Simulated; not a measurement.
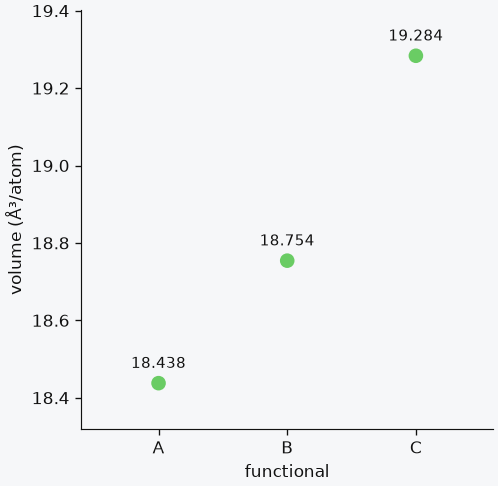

The picture above shows the volume by functional for SrC₂, space group I4/mmm (No. 139). The labels are replaced by letters. In alphabetical order the cases are: PBE; PBE+D3(BJ); PBEsol.

The cell holds 3 atoms.

Computed with an electronic-structure code: volume and cell lengths of one structure relaxed by several density functionals; plane waves with PAW datasets, Γ-centred k mesh. All runs: no spin polarisation.

```json
{"setting": "occupations", "value": "Gaussian"}
{"setting": "smearing width", "value": "0.02 eV"}
```

The space group named is that of the starting cell.

Which letter stands for which functional?

A: PBEsol (18.4 Å³/atom); B: PBE+D3(BJ) (18.8 Å³/atom); C: PBE (19.3 Å³/atom).

Cost: 3 of the runs behind this took 13 to 78 s of wall time each, on 1 to 2 threads of Arm Neoverse V1 or Intel Xeon at 2.5 GHz (Skylake/Cascade Lake). Shared hosts; development build.
